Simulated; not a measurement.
A Fermi-surface calculation for MnAu (Pm-3m).

Input file:

```yaml
crystal:
  lattice:
    - [3.20775807, 0.0, 0.0]
    - [0.0, 3.20775807, 0.0]
    - [0.0, 0.0, 3.20775807]
  atoms:
    - { symbol: Mn, position: [0.5, 0.5, 0.5], spin: 4.0 }
    - { symbol: Au, position: [0.0, 0.0, 0.0] }
basis:
  ecutwfc: 420
kpoints:
  mp_grid: { grid: [12, 12, 12] }
hamiltonian:
  xc: pbe
  pseudopotentials: { kind: paw }
scf:
  occupations: { method: gaussian, width: 0.05 }
output:
  forces: true
  eigenvalues: true
  eigenstates:
    nscf_kmesh: { grid: [34, 34, 34] }
    top_band: c6
    de_dk: true
    localisation: true
  stress: true
  populations: true
checkpoint:
  write: ck
  compress: false
  write_wavefunctions: false
  write_every: 100000
magnetization:
  spin_polarized: true
```

Run with:

```sh
dft run input.yaml --threads 1 --pin off --max-ram 3072MiB --backend cpu --events-out ev --progress --plain --runs-dir out
```

Method: DFT PBE, scalar-relativistic, plane waves, PAW; levels and slopes on a dense k mesh at the converged density. Collinear spin polarisation. The levels come from a k mesh of 34×34×34 points. Unrelaxed database geometry. The cell comes from a database of computed structures, not from a measurement.

Four bands cross the Fermi level; this is a three-dimensional metal. The density of states at the Fermi level is 1.1 states/eV per primitive cell. The intraband plasma frequency is 7.0 eV in all directions.

Spin-up band 19: one hole pocket centred at R (15 % of the zone).
Spin-up band 20: an open electron network that joins neighbouring zones in all directions (22 % of the zone); mean Fermi speed 12 × 10⁵ m/s.
Spin-down band 15: one hole pocket centred at Γ (26 % of the zone); mean Fermi speed 5.7 × 10⁵ m/s; weight Mn (66 %) and Au (34 %).
Spin-down band 16: an open electron network that joins neighbouring zones in all directions (20 % of the zone); weight Mn (70 %) and Au (30 %).
A pocket cut by a face of the zone is counted once with the part on the opposite face.
Weights are shares of the states' density in the atoms' Voronoi cells.
The shape of the surface of spin-down band 16 changes its kind within 0.05 eV of this level, so small parts may appear, vanish, join or separate.

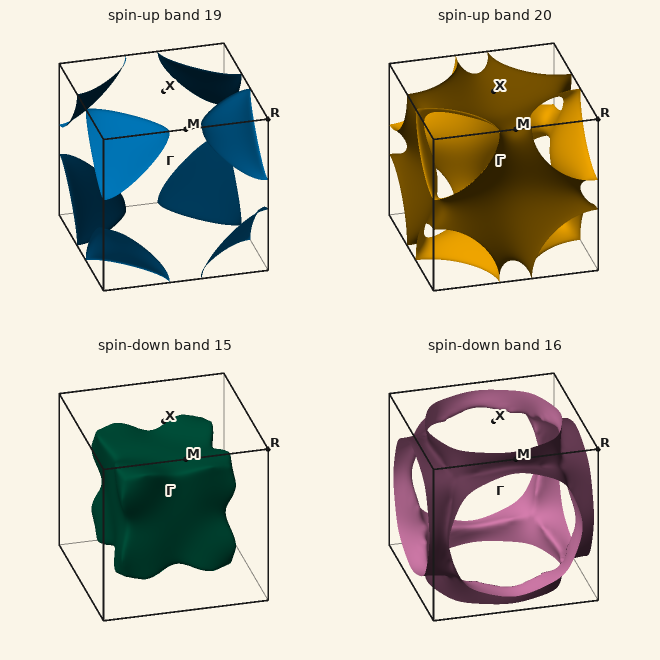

Each panel holds one band. The brighter face of a sheet looks towards empty states.

The run ends with a net moment of 4.2 μB a cell, the order reached from its starting moments, not necessarily the lowest. Spin-orbit coupling is left out; with Au it can split, shift or remove sheets. Necks and pockets thinner than about two mesh steps aren't resolved, so separate pockets may in truth be joined.

Timing: the run behind this (2 atoms in its input) needed 2.1 min on one thread of Arm Neoverse N1, with a peak memory of 0.94 GiB. The host was shared, and the program was a development build.
